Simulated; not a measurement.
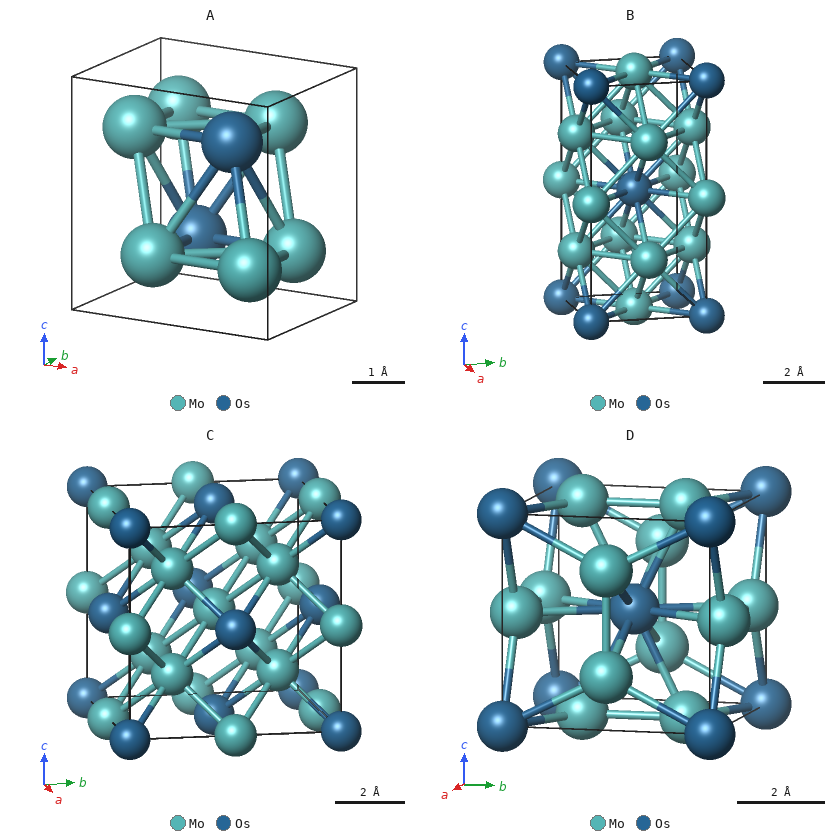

Four structures of Mo3Os, each relaxed to rest (conventional cells in solid outline, small ones repeated, each panel with its own scale). Method: DFT PBE, scalar-relativistic, plane waves, PAW, without spin polarisation.

Name the structure in each panel.

A: 8 atoms a cell on a primitive hexagonal lattice, P6_3/mmc; B: 8 atoms a cell on a body-centred tetragonal lattice, I4/mmm; C: D0₃ (BiF₃ or Fe₃Al type), Fm-3m; D: Cr₃Si (A15) type, Pm-3n.

Which of these is lowest in energy, and how far above it do the others lie?

D, then C (+142 meV/atom), B (+222 meV/atom) and A (+245 meV/atom), energies at zero smearing.

Collect the results in a table.

| panel | structure | E − E(lowest) (meV/atom) | volume (Å³/atom) | gap (eV) |
| --- | --- | --- | --- | --- |
| D | Pm-3n | 0 | 15.5 | metal |
| C | Fm-3m | 142 | 15.5 | metal |
| B | I4/mmm | 222 | 15.5 | metal |
| A | P6_3/mmc | 245 | 15.5 | metal |

Some of these may be structure types tried for this composition rather than known phases, and the most stable form need not be among them. Gaps are taken on the k-mesh or band path of each run.

Timing: 4 timed runs behind this (PBE cell relaxation; inputs of 4 to 8 atoms) took 16 s to 4.4 min of wall time each, on one thread of various Intel Xeon processors. Launch command: `dft run input.yaml --threads 1 --pin off --max-ram 2560MiB --backend cpu --events-out ev --progress --plain --runs-dir out`. The hosts were shared, so the times are rough. The program was a development build.
